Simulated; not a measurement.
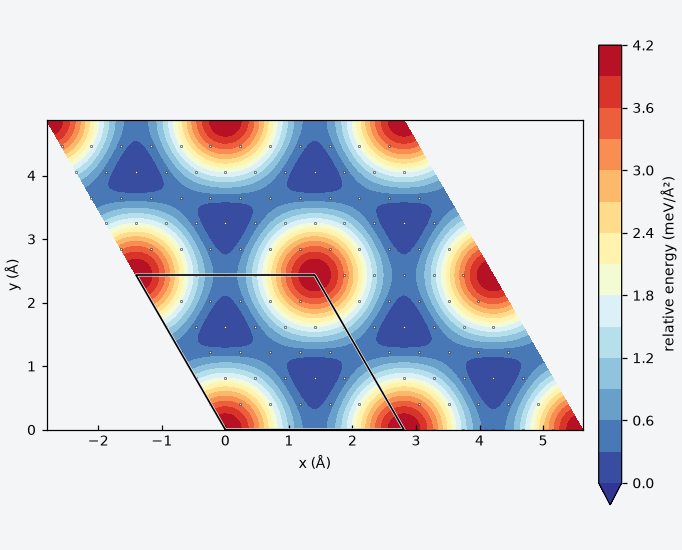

A bilayer of two NiO₂ sheets (1T type), the upper one turned by 180 degrees about the normal (6 atoms in the cell). The upper layer of a bilayer is slid over the lower one; relaxed at each slide: nothing; the origin of the map has O4 above O3; the distance between the facing planes is held at 2.80 Å. Places are given modulo a cell vector. The map is drawn in real space over the plane of the slide. Grid: 6 × 6 points; 7 points were computed and 29 follow by symmetry. Energies: meV/Å², counted from the lowest grid point. At a held distance the lowest stacking need not be the one that binds best once the distance relaxes. Method: DFT PBE+D3(BJ), scalar-relativistic, plane waves, PAW. Settings: cutoff 420 eV, k-mesh 12×12×1, gaussian smearing 0.05 eV, no spin polarisation.

The picture shows filled contours, dots at the grid points, the outline of one cell of the 2 × 2 shown. Between grid points the surface is interpolated.

The lowest grid point is at (2/6, 4/6) of the cell vectors; the map holds 2 wells of about this depth. The highest grid point, (0/6, 0/6) of the cell vectors, lies 4.19 meV/Å² above the lowest. On the interpolated surface the easiest way out of the lowest well to a well of about the same depth near (4/6, 2/6) of the cell vectors passes a barrier of about 0.43 meV/Å². Facing atoms of the upper layer at the lowest point: O above O of a deeper plane, the Ni behind them above O; at the highest: O above O, the Ni behind them above Ni.

The upper layer is now not turned; all else is set up alike.

What will the new map look like?

The equal wells of the first map split: (4/6, 2/6) of the cell vectors is now the lowest, and (2/6, 4/6) of the cell vectors lies 0.04 meV/Å² higher. The span from the lowest to the highest grid point shrinks from 4.19 to 3.76 meV/Å². The easiest pass out of the lowest well goes from about 0.43 to about 0.41 meV/Å² on the interpolated surfaces. In the new map: facing atoms of the upper layer at the lowest point: O above Ni of a deeper plane, the Ni behind them above O; at the highest: O above O, the Ni behind them above O.

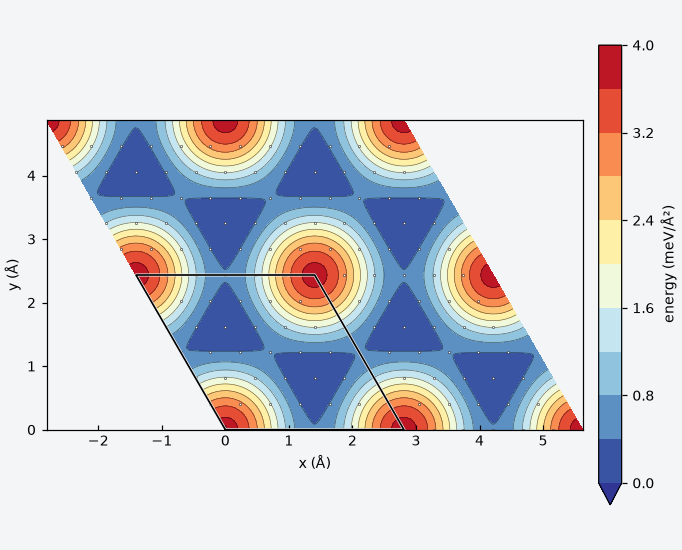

The map after the change, on a colour scale of its own. Drawn: filled contours, dots at the grid points, the outline of one cell of the 2 × 2 shown. Between grid points the surface is interpolated.

Run times: of two timed runs behind this (inputs of 6 atoms), the shorter took 5.1 min of wall time and the longer 6.3 min, on one thread of AMD EPYC 7R43 (Zen 3) or Intel Xeon Platinum 8259CL (Skylake/Cascade Lake). Launch command: `dft run input.yaml --threads 1 --pin off --max-ram 3072MiB --backend cpu --events-out ev --progress --plain --runs-dir out`. The hosts were shared, so the times are rough. The program was a development build.
